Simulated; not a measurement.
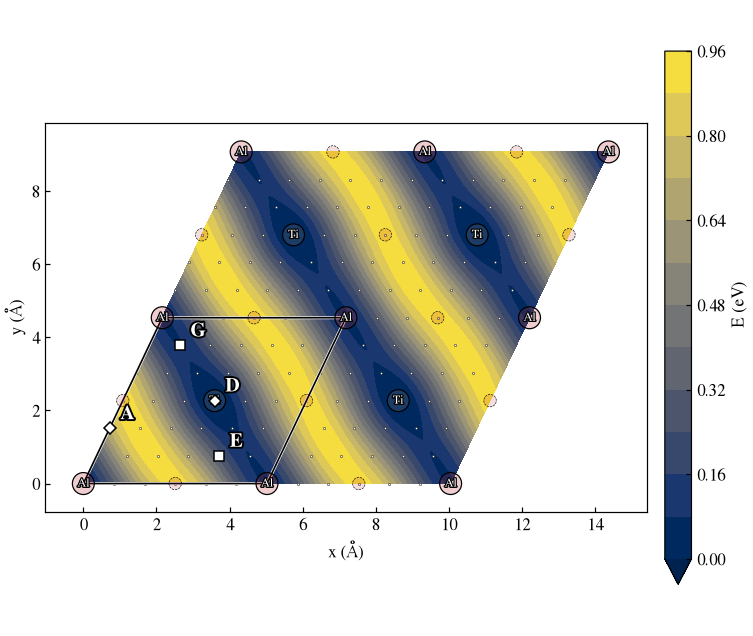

H on a TiAl₃(110) slab cut from the I4/mmm phase, its upper half relaxed before the scan (8 atoms of substrate and one adsorbate in a 1 × 1 cell). H is moved over the surface cell at a fixed height above a rigid substrate; the origin of the map has the adsorbate above Al8; the height is held at 2.20 Å. Places are given modulo a cell vector. The map is drawn in real space over the plane of the surface. The grid has 6 × 6 points; 13 points were computed and 23 follow by symmetry. Energies are in eV, from the lowest grid point. The runs have no spin polarisation, so an open-shell adsorbate far from the surface lies too high. With one adsorbate in each 1 × 1 cell, its nearest image is 5.0 Å away, so neighbouring adsorbates interact. At a fixed height the lowest place need not be the adsorption site. Method: DFT PBE+D3(BJ), scalar-relativistic, plane waves, PAW. Settings: cutoff 420 eV, k-mesh 6×6×1, gaussian smearing 0.1 eV, no spin polarisation.

In the figure: filled contours, dots at the grid points, labelled circles for the atoms of the top layer and small ones for the second layer, the outline of one cell of the 2 × 2 shown, lettered points. Between grid points the surface is interpolated.

> Is G the lowest point of the computed grid?

No. G lies 0.08 eV above the lowest grid point, which is at the top site over a surface Ti atom, (3/6, 3/6) of the cell vectors.

> What kind of point is each of A, D, E: minimum, saddle, maximum or slope?

A: on a slope; D: minimum; E: on a slope. (In these two coordinates alone; a stationary point may lie a little off the grid point.)

PAW datasets: the set soft_1.

Timing: the run behind this (9 atoms in its input) took 6.6 min of wall time on one thread of Arm Neoverse V2. Command: `dft run input.yaml --threads 1 --pin off --max-ram 3072MiB --backend cpu --events-out ev --progress --plain --runs-dir out`. The host was shared, and the program was a development build.
